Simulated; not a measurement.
System: NbN, space group P6_3/mmc, 4 atoms in the cell.

```cif
data_structure
_symmetry_space_group_name_H-M 'P 1'
_symmetry_Int_Tables_number 1
_cell_length_a 2.9833
_cell_length_b 2.9833
_cell_length_c 5.5687
_cell_angle_alpha 90.000
_cell_angle_beta 90.000
_cell_angle_gamma 120.000
_cell_volume 42.92
loop_
_atom_site_label
_atom_site_type_symbol
_atom_site_fract_x
_atom_site_fract_y
_atom_site_fract_z
_atom_site_occupancy
Nb1 Nb 0.33333 0.66667 0.25000 1
Nb2 Nb 0.66667 0.33333 0.75000 1
N1 N 0.00000 0.00000 0.00000 1
N2 N 0.00000 0.00000 0.50000 1
```

Level of theory: DFT r2SCAN, scalar-relativistic, plane waves, PAW, no spin polarisation, 18×18×8 k mesh, 500 eV cutoff, Gaussian smearing of 0.1 eV.

Predict the main features of the band structure and density of states. The path is Γ–M–K–Γ–A–L–H–A|L–M|H–K.

A metal: 2 bands cross the Fermi level along this path. At Γ the nearest levels lie 0.99 eV below and 0.56 eV above the Fermi level. The density of states at the Fermi level isn't well fixed here: it changes fast, and within 0.3 eV it runs from 0.48 to 1.2 per eV and cell. By projected weight, the states within 0.3 eV of the Fermi level are Nb 4d (85 %) and N 2p (15 %).

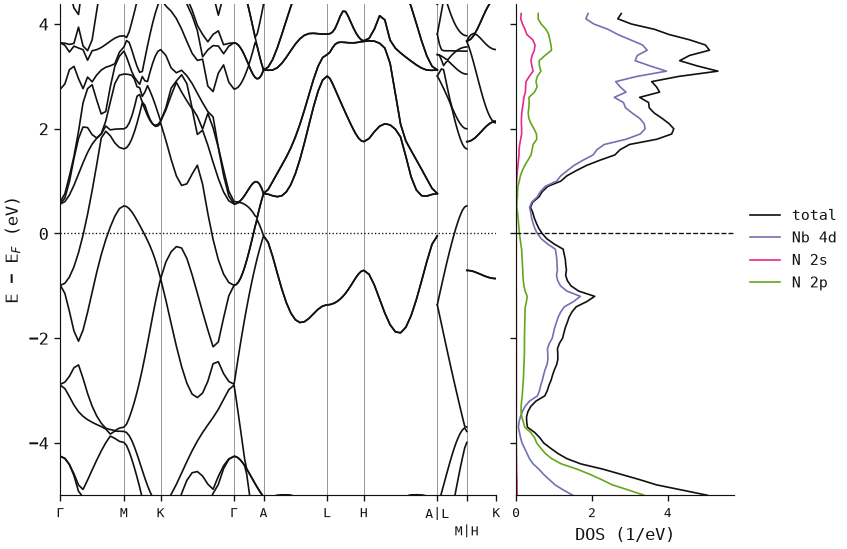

Band structure and density of states. Energies are counted from the Fermi level. The partial curves are projected on Löwdin-orthogonalised atomic shells.

Cost: the r2SCAN single point behind this (4 atoms in its input) took 86 s of wall time on one thread of Intel Xeon at 2.7 GHz, with a peak memory of 0.77 GiB. The command was `dft run input.yaml --threads 1 --pin off --max-ram 2560MiB --backend cpu --events-out ev --progress --plain --runs-dir out`. The host was shared, and the program was a development build.
